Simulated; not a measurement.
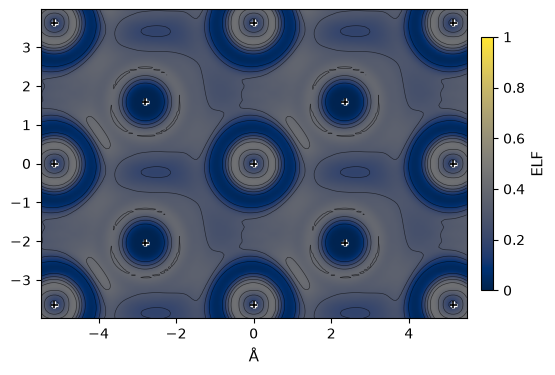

The ELF on a plane through atoms (crosses mark nuclei in the plane).

Computed with DFT PBEsol, scalar-relativistic, plane waves, PAW.

Candidates:
A. YSe, a = 3.86 Å, b = 3.86 Å, c = 5.89 Å, α = 90.00°, β = 90.00°, γ = 90.00°. Space group I4/mmm; changed on purpose from its base cell (strain -0.050 along x and y, +0.025 along z, atoms carried along); computed pressure about 6 GPa in this cell; computed without spin polarisation.
B. MgTl, a = 5.14 Å, b = 5.14 Å, c = 3.63 Å, α = 90.00°, β = 90.00°, γ = 90.00°. Space group Cm; changed on purpose from its base cell (atom 2 (Tl) moved by (-0.225, -0.225) A along [1 1 0] and z); not relaxed (largest force 0.6 eV/Å); computed without spin polarisation.

**Which candidate gave the map?**

Candidate B: MgTl on the (010) plane of the conventional cell, which holds Mg and Tl. Mg–Tl (2.83 Å): the ELF is about 0.40 at the midpoint. Mg–Tl (3.11 Å): the ELF is about 0.40 at the midpoint.

Run times: of two timed runs behind this (PBEsol single point; inputs of 2 atoms), the shorter needed 12 s of wall time and the longer 70 s, on one thread of Arm Neoverse V1. The hosts were shared, and the program was a development build.
